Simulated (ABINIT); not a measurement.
Run report: Ti, workfunction calculation (part 2 of 2)

Ti (slab, 6 atoms in the cell); Kohn-Sham DFT of a periodic cell, PBE, JTH PAW PBE v2.0, no spin polarisation (ABINIT 10.8.3); cutoff 408.17 eV, 9×9×1 k-mesh, fermi-dirac of 0.05 eV. The structure derives from an entry of the Crystallography Open Database. The run did not end well. The settings are looser than a standard set-up, so the numbers are not reference values.

Geometry of the input (Å; fractional positions):
```
2.8709  0.0000  0.0000
0.0000  2.8709  0.0000
0.0000  0.0000  25.1500
Ti 0.5000  0.5000  -134658.7060
Ti 0.0000  0.0000  37945.1938
Ti 0.5000  0.5000  198307.0735
Ti 0.0000  0.0000  -198306.0735
Ti 0.5000  0.5000  -37944.1938
Ti 0.0000  0.0000  134659.7060
```

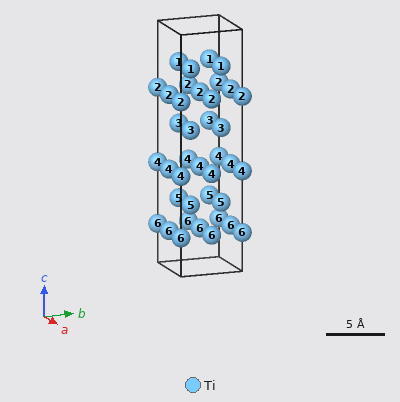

Figure 1. The structure (spheres-only view of the 2 × 2 repeat of the cell, with the vacuum cut short, seen slightly off an axis; atoms are numbered from 1 in the order of the input). An atom can appear more than once, as a periodic image.

The program's output, continued:
```
  3.86E+01 5.01E+01 3.70E+01 5.81E+01 4.48E+01 3.44E+01 3.99E+01 3.97E+01
  5.37E+01 4.47E+01 4.35E+01 3.54E+01
   0.2222  0.2222  0.0000    1  6.77272E+01 kpt; spin; max resid(k); each band:
  2.01E+00 3.99E+00 1.77E+00 2.36E+00 7.91E+00 5.24E+00 4.70E+00 3.44E+00
  7.11E+00 1.54E+01 1.39E+01 1.53E+01 1.13E+01 6.03E+00 7.73E+00 1.08E+01
  2.92E+01 3.69E+01 1.76E+01 2.78E+01 1.57E+01 1.96E+01 2.89E+01 2.09E+01
  3.81E+01 3.54E+01 2.54E+01 2.92E+01 4.40E+01 3.07E+01 3.53E+01 3.97E+01
  3.72E+01 3.13E+01 4.04E+01 3.85E+01 3.52E+01 3.06E+01 3.75E+01 4.14E+01
  3.94E+01 3.76E+01 6.77E+01 4.60E+01
   0.3333  0.2222  0.0000    1  7.64760E+01 kpt; spin; max resid(k); each band:
  2.00E+00 2.00E+00 3.98E+00 2.45E+00 4.43E+00 7.69E+00 7.52E+00 6.03E+00
  1.38E+01 6.09E+00 1.23E+01 1.22E+01 8.82E+00 5.15E+00 2.17E+01 1.27E+01
  1.73E+01 1.30E+01 4.23E+01 2.01E+01 2.05E+01 2.18E+01 2.14E+01 3.36E+01
  2.17E+01 3.36E+01 2.41E+01 4.33E+01 2.25E+01 3.78E+01 3.71E+01 4.14E+01
  3.39E+01 3.57E+01 4.38E+01 4.26E+01 4.78E+01 4.11E+01 4.28E+01 5.17E+01
  4.97E+01 3.85E+01 7.65E+01 6.73E+01
   0.4444  0.2222  0.0000    1  5.72341E+01 kpt; spin; max resid(k); each band:
  1.86E+00 1.91E+00 3.88E+00 4.14E+00 2.89E+00 3.29E+00 8.50E+00 5.28E+00
  1.15E+01 6.15E+00 1.18E+01 1.35E+01 7.80E+00 1.95E+01 8.24E+00 1.80E+01
  1.50E+01 1.81E+01 2.27E+01 2.89E+01 4.08E+01 2.28E+01 2.08E+01 1.67E+01
  3.78E+01 4.93E+01 3.19E+01 3.96E+01 4.32E+01 4.11E+01 3.50E+01 3.56E+01
  3.76E+01 3.80E+01 4.31E+01 4.92E+01 4.08E+01 3.34E+01 3.57E+01 4.89E+01
  4.15E+01 4.19E+01 3.81E+01 5.72E+01
   0.3333  0.3333  0.0000    1  8.22560E+01 kpt; spin; max resid(k); each band:
  1.91E+00 1.79E+00 2.30E+00 3.92E+00 2.86E+00 4.27E+00 4.48E+00 7.93E+00
  4.96E+00 1.01E+01 1.16E+01 1.54E+01 1.83E+01 9.53E+00 2.58E+01 2.83E+01
  1.69E+01 4.53E+01 1.76E+01 2.58E+01 1.97E+01 2.96E+01 2.84E+01 3.84E+01
  2.42E+01 3.15E+01 3.40E+01 2.33E+01 4.40E+01 2.70E+01 5.42E+01 3.31E+01
  3.04E+01 4.94E+01 4.56E+01 3.89E+01 3.52E+01 3.88E+01 5.06E+01 3.83E+01
  3.93E+01 5.03E+01 8.23E+01 4.80E+01
   0.4444  0.3333  0.0000    1  6.36245E+01 kpt; spin; max resid(k); each band:
  1.87E+00 1.95E+00 2.06E+00 4.04E+00 2.94E+00 4.16E+00 4.70E+00 6.26E+00
  1.02E+01 1.14E+01 9.37E+00 1.27E+01 1.67E+01 1.55E+01 8.21E+00 1.55E+01
  1.58E+01 1.31E+01 2.91E+01 1.81E+01 3.00E+01 2.52E+01 3.08E+01 2.75E+01
  2.61E+01 3.04E+01 3.68E+01 3.83E+01 3.61E+01 3.71E+01 2.80E+01 2.83E+01
  4.14E+01 3.50E+01 4.70E+01 5.96E+01 5.66E+01 4.37E+01 5.06E+01 4.15E+01
  3.92E+01 5.21E+01 4.84E+01 6.36E+01
   0.4444  0.4444  0.0000    1  5.87895E+01 kpt; spin; max resid(k); each band:
  1.86E+00 1.87E+00 2.22E+00 2.10E+00 4.03E+00 4.53E+00 4.78E+00 4.68E+00
  8.11E+00 1.12E+01 9.80E+00 1.14E+01 2.32E+01 2.15E+01 3.31E+01 2.62E+01
  1.23E+01 2.64E+01 3.00E+01 4.89E+01 1.93E+01 2.91E+01 1.89E+01 2.84E+01
  2.59E+01 2.52E+01 3.13E+01 4.24E+01 2.67E+01 3.61E+01 3.75E+01 3.19E+01
  4.73E+01 3.55E+01 5.88E+01 4.88E+01 4.16E+01 4.93E+01 3.82E+01 4.16E+01
  4.21E+01 4.66E+01 4.13E+01 4.33E+01
 reduced coordinates (array xred) for    6 atoms
       0.500000000000      0.500000000000-134658.706041810074
       0.000000000000      0.000000000000  37945.193762980009
       0.500000000000      0.500000000000 198307.073477829952
       0.000000000000      0.000000000000-198306.073477829952
       0.500000000000      0.500000000000 -37944.193762980009
       0.000000000000      0.000000000000 134659.706041810074
 rms dE/dt=  2.6488E+05; max dE/dt=  6.6536E+05; dE/dt below (all hartree)
    1      -0.000000000000     -0.000000000000  -7265.870321711839
    2      -0.000000000000     -0.000000000000-665362.410259142169
    3      -0.000000000000     -0.000000000000-434402.291893767077
    4       0.000000000000      0.000000000000 434402.291893767077
    5       0.000000000000      0.000000000000 665362.410259142285
    6       0.000000000000      0.000000000000   7265.870321711839

 cartesian coordinates (angstrom) at end:
    1          1.43542676500000         1.43542676500000  -3386666.45964469714090
    2          0.00000000000000         0.00000000000000    954321.62389785097912
    3          1.43542676500000         1.43542676500000   4987422.90193356387317
    4          0.00000000000000         0.00000000000000  -4987397.75193354487419
    5          1.43542676500000         1.43542676500000   -954296.47389783116523
    6          0.00000000000000         0.00000000000000   3386691.60964471753687

 cartesian forces (hartree/bohr) at end:
    1     -0.00000000000000    -0.00000000000000   152.88003920319335
    2     -0.00000000000000    -0.00000000000000 13999.78624181986925
    3      0.00000000000000     0.00000000000000  9140.19057238411006
    4     -0.00000000000000    -0.00000000000000 -9140.19057238411006
    5         -0.00000000000000        -0.00000000000000    -13999.78624181987288
    6     -0.00000000000000    -0.00000000000000  -152.88003920319289
 frms,max,avg= 5.5733540E+03 1.3999786E+04   0.000E+00  0.000E+00 -2.368E-13 h/b

 cartesian forces (eV/Angstrom) at end:
    1     -0.00000000000000    -0.00000000000000  7861.40769702120360
    2         -0.00000000000000        -0.00000000000000    719897.95326920202933
    3          0.00000000000000         0.00000000000000    470007.49667835107539
    4         -0.00000000000000        -0.00000000000000   -470007.49667835107539
    5         -0.00000000000000        -0.00000000000000   -719897.95326920226216
    6     -0.00000000000000    -0.00000000000000 -7861.40769702117996
 frms,max,avg= 2.8659338E+05 7.1989795E+05   0.000E+00  0.000E+00 -1.218E-11 e/A
 length scales=  1.889726125908  1.889726125908  1.889726125908 bohr
              =  1.000000000000  1.000000000000  1.000000000000 angstroms
 Fermi (or HOMO) energy (eV) =-385.72486   Average Vxc (eV)=  -7.33896
 Eigenvalues (   eV  ) for nkpt=  15  k points:
 kpt#   1, nband= 44, wtk=  0.01235, kpt=  0.0000  0.0000  0.0000 (reduced coord)
-585.51561 -566.14626 -565.68616 -564.94642 -564.58238 -552.27267 -546.25540 -542.90102
-541.34887 -537.24418 -530.96079 -529.89432 -528.50727 -527.79165 -516.72063 -500.73501
-499.40290 -495.89871 -491.66586 -489.71161 -487.23033 -486.96759 -484.06239 -477.15038
-454.20465 -450.96521 -442.74025 -442.29186 -441.90827 -432.44731 -425.56357 -424.18686
-416.92441 -402.87295 -390.02424 -387.43765 -380.55387 -376.72877 -366.58376 -361.32287
-342.67429 -331.75634 -323.34001 -305.86321
 kpt#   2, nband= 44, wtk=  0.04938, kpt=  0.1111  0.0000  0.0000 (reduced coord)
-584.94306 -570.56287 -566.65485 -564.96579 -560.98228 -552.73956 -549.95691 -546.72072
-536.41008 -531.78593 -528.87439 -527.74591 -523.34706 -518.21832 -513.73342 -507.40851
-497.85617 -494.76699 -491.07948 -489.99223 -486.80069 -481.86015 -477.74725 -469.92556
-459.22739 -456.11200 -449.83823 -444.74809 -438.76947 -433.95467 -431.69180 -425.08262
-412.18948 -403.52010 -400.41089 -393.90342 -380.09048 -377.14054 -364.20860 -352.44437
-343.96876 -341.10029 -329.39090 -315.14779
 kpt#   3, nband= 44, wtk=  0.04938, kpt=  0.2222  0.0000  0.0000 (reduced coord)
-584.51711 -574.46595 -565.78429 -563.47773 -555.25895 -553.73270 -552.20289 -550.87930
-540.94440 -530.28295 -528.98981 -524.47525 -520.66580 -517.14407 -514.31047 -512.04823
-509.96552 -501.67315 -500.42972 -488.83422 -485.67286 -480.18531 -476.38035 -472.26720
-470.64622 -464.15766 -459.64974 -451.89876 -442.59240 -438.58020 -427.44303 -418.67731
-411.48393 -407.20362 -398.23735 -390.35644 -384.92718 -378.52965 -366.43039 -357.14293
-354.98437 -339.95726 -325.31875 -306.42659
 kpt#   4, nband= 44, wtk=  0.04938, kpt=  0.3333  0.0000  0.0000 (reduced coord)
-583.53010 -577.15196 -564.12766 -563.82950 -557.87481 -556.53930 -549.94909 -548.89907
-543.45402 -528.37882 -527.45136 -522.04732 -520.72411 -517.35879 -516.84366 -513.39274
-511.00046 -504.57327 -499.45465 -488.10165 -485.75645 -478.50162 -474.23171 -469.80263
-464.09062 -458.68244 -447.50513 -440.07055 -433.05316 -428.88205 -428.41926 -417.85252
-412.22995 -405.84547 -393.12918 -387.89203 -381.17783 -375.87955 -360.10949 -351.03652
-345.11135 -337.52016 -325.48925 -314.15666
 kpt#   5, nband= 44, wtk=  0.04938, kpt=  0.4444  0.0000  0.0000 (reduced coord)
-582.11626 -580.03405 -562.52988 -561.93322 -560.46502 -559.67364 -548.93890 -547.31790
-541.00571 -528.65515 -526.21657 -525.92229 -522.77531 -520.98074 -515.09396 -510.73095
-508.79470 -499.38363 -491.97470 -488.21881 -484.80716 -482.24783 -479.63087 -477.27850
-472.57416 -468.57398 -448.80400 -440.73337 -438.02295 -436.21431 -433.06482 -421.29158
-415.80032 -406.28085 -403.28295 -392.54085 -380.25883 -369.55248 -364.14418 -352.62659
-340.91174 -331.21387 -324.03893 -298.63942
 kpt#   6, nband= 44, wtk=  0.04938, kpt=  0.1111  0.1111  0.0000 (reduced coord)
-584.82320 -570.47890 -569.82755 -561.16470 -560.17959 -553.72357 -551.78015 -542.01572
-537.28567 -535.01155 -531.86625 -526.18014 -524.55213 -520.55205 -515.11029 -510.11676
-499.12658 -494.52902 -491.15912 -488.01704 -482.67036 -477.64340 -473.36592 -468.59358
-461.87432 -453.09630 -449.28619 -445.71861 -441.98191 -433.90357 -428.24466 -420.69423
-416.41383 -410.19856 -402.11745 -387.57043 -379.31099 -368.39252 -359.03712 -352.46129
-339.24249 -328.54568 -313.03602 -298.81250
 kpt#   7, nband= 44, wtk=  0.09877, kpt=  0.2222  0.1111  0.0000 (reduced coord)
-584.12259 -573.76653 -568.12113 -560.32755 -557.61162 -556.02653 -550.50554 -547.07686
-535.87005 -532.62661 -525.35531 -523.67094 -517.58190 -515.66926 -512.53991 -508.25008
-501.54932 -497.91540 -489.77753 -487.90867 -481.47528 -477.28823 -472.87707 -471.03122
-467.94786 -456.86549 -452.03065 -442.90639 -439.63329 -425.43463 -419.78068 -416.18681
-413.32569 -404.09564 -396.30435 -385.01265 -376.32016 -370.97258 -370.25753 -349.48638
-338.63907 -330.85029 -319.16182 -306.54380
 kpt#   8, nband= 44, wtk=  0.09877, kpt=  0.3333  0.1111  0.0000 (reduced coord)
-583.00805 -577.10162 -568.94318 -561.70954 -559.41148 -551.28839 -549.42881 -546.71319
-542.94507 -531.75134 -524.00376 -521.13371 -516.55927 -514.95316 -512.01462 -509.56250
-507.33290 -503.00747 -500.74500 -490.37135 -485.24013 -477.50731 -476.46916 -474.23664
-466.20614 -460.25514 -450.23198 -445.88461 -433.76096 -428.60519 -425.06001 -419.03032
-415.47186 -404.64773 -396.80302 -381.21542 -377.42135 -369.31880 -365.40908 -353.01131
-347.20285 -327.58612 -318.09309 -294.54466
 kpt#   9, nband= 44, wtk=  0.09877, kpt=  0.4444  0.1111  0.0000 (reduced coord)
-582.09340 -579.63899 -566.43553 -564.47115 -557.76566 -555.40382 -548.96546 -546.03617
-537.87837 -532.02371 -528.31895 -525.10268 -519.82938 -515.93932 -514.25303 -512.41051
-507.41745 -501.23616 -495.94449 -491.70771 -488.89442 -486.16294 -477.13378 -474.21646
-469.91951 -465.29525 -459.00499 -450.35552 -442.50319 -436.82541 -433.47635 -425.93584
-421.29907 -417.01071 -403.03389 -392.95993 -384.63056 -380.44323 -372.50082 -360.12548
-346.90970 -338.19732 -328.81185 -319.90778
 kpt#  10, nband= 44, wtk=  0.04938, kpt=  0.2222  0.2222  0.0000 (reduced coord)
-583.82293 -573.62410 -572.70689 -561.54584 -555.25242 -554.99127 -550.16730 -541.04912
-538.91003 -537.04091 -536.11730 -525.23979 -519.52346 -516.32591 -514.72585 -508.84275
-508.22532 -499.99805 -498.38162 -494.33257 -492.22463 -482.19101 -478.33267 -468.87098
-467.82436 -461.99458 -458.29950 -451.70595 -445.69538 -439.85032 -437.28718 -427.85285
-419.49402 -407.35249 -402.74984 -397.60284 -385.92722 -375.64034 -363.89501 -357.68795
-348.85466 -342.53476 -328.06809 -303.43538
 kpt#  11, nband= 44, wtk=  0.09877, kpt=  0.3333  0.2222  0.0000 (reduced coord)
-582.46000 -576.46086 -572.43862 -564.69681 -553.48279 -550.23134 -549.18493 -545.32612
-541.49288 -537.04567 -532.20891 -527.08214 -517.66615 -515.69235 -512.16042 -507.81828
-504.71756 -500.61243 -497.19458 -489.08967 -483.90771 -479.78553 -473.62740 -470.36529
-466.51558 -461.05649 -456.79602 -453.31574 -445.48524 -439.91287 -428.40245 -420.09646
-413.58012 -399.92723 -393.52752 -388.61861 -384.10551 -377.88259 -372.98220 -360.28649
-355.70963 -337.91862 -328.01918 -315.32892
 kpt#  12, nband= 44, wtk=  0.09877, kpt=  0.4444  0.2222  0.0000 (reduced coord)
-581.13706 -578.85641 -570.07633 -566.94433 -550.68783 -548.45683 -547.72741 -544.98423
-534.61754 -532.90516 -530.64120 -523.92928 -517.49176 -511.94327 -508.93704 -506.73683
-502.81725 -500.16837 -491.67875 -486.69296 -480.27724 -479.66899 -475.62137 -470.45952
-466.40024 -459.30316 -448.58230 -446.73520 -441.35562 -434.65042 -429.79002 -421.62881
-416.73199 -410.01357 -393.63029 -385.48751 -380.12133 -369.54977 -354.68509 -345.81087
-342.51551 -332.18639 -324.11994 -307.38916
 kpt#  13, nband= 44, wtk=  0.04938, kpt=  0.3333  0.3333  0.0000 (reduced coord)
-581.51931 -575.23459 -574.74568 -567.95221 -548.96280 -546.20126 -544.37863 -541.51569
-539.14212 -535.75156 -534.19082 -526.78571 -513.93138 -512.78041 -508.31867 -507.95168
-504.95278 -501.98776 -499.38379 -497.45603 -491.74410 -487.46535 -481.13883 -472.81185
-466.69254 -464.30088 -459.11733 -454.60914 -447.93012 -442.65330 -438.69279 -427.06909
-418.80900 -411.16033 -401.46346 -394.60252 -390.22498 -378.68314 -377.39133 -361.23681
-354.74049 -345.37096 -322.39596 -314.41204
 kpt#  14, nband= 44, wtk=  0.09877, kpt=  0.4444  0.3333  0.0000 (reduced coord)
-580.09822 -578.09555 -573.96203 -570.90320 -546.48682 -545.53035 -544.90527 -539.76570
-538.51955 -536.96977 -533.08341 -524.34325 -520.01955 -511.39737 -509.36511 -505.62028
-503.51950 -502.07279 -498.80140 -495.15089 -489.75617 -479.99486 -472.75593 -471.77210
-467.94495 -462.71776 -457.38320 -448.80035 -445.54199 -436.21922 -433.37439 -427.37817
-419.46028 -412.65197 -405.90114 -399.80249 -393.82295 -373.40780 -362.44147 -359.24755
-352.42696 -346.33736 -330.37774 -312.82732
 kpt#  15, nband= 44, wtk=  0.04938, kpt=  0.4444  0.4444  0.0000 (reduced coord)
-578.47520 -576.55477 -575.51223 -574.19716 -544.77855 -542.98405 -540.91761 -539.84677
-535.83423 -533.60637 -530.28154 -527.37576 -519.98127 -514.71999 -511.29169 -510.18374
-507.59908 -503.83188 -500.70355 -495.25327 -487.02076 -483.62118 -479.75378 -477.54363
-470.95079 -468.09009 -457.72916 -456.27798 -449.84927 -440.69662 -435.47203 -431.06488
-427.05325 -415.35583 -408.05284 -402.24948 -397.10260 -386.23014 -382.73349 -368.78961
-358.78001 -349.55048 -328.70512 -324.58742
 Total charge density [el/Bohr^3]
)     Maximum=    4.2606E-01  at reduced coord.    0.0000    0.5000    0.5000
)Next maximum=    4.2606E-01  at reduced coord.    0.5000    0.0000    0.5000
)     Minimum=    6.4296E-06  at reduced coord.    0.5000    0.2000    0.1167
)Next minimum=    6.4296E-06  at reduced coord.    0.2000    0.5000    0.1167
   Integrated=    7.2000E+01

--- !EnergyTerms
iteration_state     : {dtset: 1, }
comment             : Components of total free energy in Hartree
kinetic             :  1.07777224787740E+02
hartree             :  1.14421907424813E+03
xc                  : -4.54939447105924E+01
Ewald energy        :  1.31226019418582E+02
psp_core            :  7.87392287519610E+00
local_psp           : -1.35007944595774E+03
PAW spherical_terms :  1.46852242861895E+01
internal            :  1.02080749475053E+01
'-kT*entropy'       : -3.38004999259861E-05
total_energy        :  1.02080411470054E+01
total_energy_eV     :  2.77774950466031E+02
...

--- !EnergyTermsDC
iteration_state     : {dtset: 1, }
comment             : '"Double-counting" decomposition of free energy'
band_energy         : -1.30524259150987E+03
Ewald energy        :  1.31226019418582E+02
psp_core            :  7.87392287519610E+00
xc_dc               : -1.13416289096148E+03
PAW spherical_terms :  1.42613347359079E+00
internal            : -2.29887940670399E+03
'-kT*entropy'       : -3.38004999259861E-05
total_energy_dc     : -2.29887944050449E+03
total_energy_dc_eV  : -6.25556963885123E+04
...

--- !EnergyTermsWithPAWCore
iteration_state     : {dtset: 1, }
comment             : 'Components of total free energy, including PAW core contributions'
Total energy        : -4.76075218659995E+03
Total energy DC     : -7.06983966825144E+03
Total energy (eV)   : -1.29546666570970E+05
Total energy DC (eV): -1.92380137909948E+05
...

 Cartesian components of stress tensor (hartree/bohr^3)
  sigma(1 1)= -2.50059423E+00  sigma(3 2)=  0.00000000E+00
  sigma(2 2)= -2.50059423E+00  sigma(3 1)=  0.00000000E+00
  sigma(3 3)=  5.42589426E+00  sigma(2 1)=  0.00000000E+00

-Cartesian components of stress tensor (GPa)         [Pressure= -4.1651E+03 GPa]
- sigma(1 1)= -7.35700222E+04  sigma(3 2)=  0.00000000E+00
- sigma(2 2)= -7.35700222E+04  sigma(3 1)=  0.00000000E+00
- sigma(3 3)=  1.59635320E+05  sigma(2 1)=  0.00000000E+00

== END DATASET(S) ==============================================================
================================================================================

 -outvars: echo values of variables after computation  --------
            acell      1.8897261259E+00  1.8897261259E+00  1.8897261259E+00 Bohr
           etotal     -2.2988794405E+03
            fcart     -2.5513668385E-23 -2.5513668385E-23  1.5288003920E+02
                      -2.4903779898E-23 -2.4903779898E-23  1.3999786242E+04
                       1.3000789588E-22  1.3000789588E-22  9.1401905724E+03
                      -2.6123556873E-23 -2.6123556873E-23 -9.1401905724E+03
                      -2.6733445360E-23 -2.6771563390E-23 -1.3999786242E+04
                      -2.6733445360E-23 -2.6695327329E-23 -1.5288003920E+02
            rprim      2.8708535300E+00  0.0000000000E+00  0.0000000000E+00
                       0.0000000000E+00  2.8708535300E+00  0.0000000000E+00
                       0.0000000000E+00  0.0000000000E+00  2.5150000020E+01
           strten     -2.5005942281E+00 -2.5005942281E+00  5.4258942581E+00
                       0.0000000000E+00  0.0000000000E+00  0.0000000000E+00
           xangst      1.4354267650E+00  1.4354267650E+00 -3.3866664596E+06
                       0.0000000000E+00  0.0000000000E+00  9.5432162390E+05
                       1.4354267650E+00  1.4354267650E+00  4.9874229019E+06
                       0.0000000000E+00  0.0000000000E+00 -4.9873977519E+06
                       1.4354267650E+00  1.4354267650E+00 -9.5429647390E+05
                       0.0000000000E+00  0.0000000000E+00  3.3866916096E+06
             xred      5.0000000000E-01  5.0000000000E-01 -1.3465870604E+05
                       0.0000000000E+00  0.0000000000E+00  3.7945193763E+04
                       5.0000000000E-01  5.0000000000E-01  1.9830707348E+05
                       0.0000000000E+00  0.0000000000E+00 -1.9830607348E+05
                       5.0000000000E-01  5.0000000000E-01 -3.7944193763E+04
                       0.0000000000E+00  0.0000000000E+00  1.3465970604E+05
 Calculation completed.
```

Outcome:

```json
{"quantity": "outcome", "value": "not converged"}
{"quantity": "electrons treated", "value": "72"}
{"quantity": "free energy", "value": "−62555.6964 eV"}
{"quantity": "work function", "value": "−216.34 eV"}
{"quantity": "Fermi energy", "value": "−385.725 eV"}
{"quantity": "gap on the k-point mesh", "value": "none (metallic)"}
{"quantity": "largest force (length of the vector)", "value": "719897.953 eV/Å"}
{"quantity": "wall time", "value": "4.9 min (CPU time 20 min)"}
{"quantity": "peak memory", "value": "0.6 GiB"}
```

The run did not converge. Its last values aren't those of a finished run. Notes on the run: was not enough SCF cycles. Points of doubt noted for this run: absurd pressure.

Hardware: 4 MPI ranks of Arm Neoverse V2. The host was shared with other jobs.
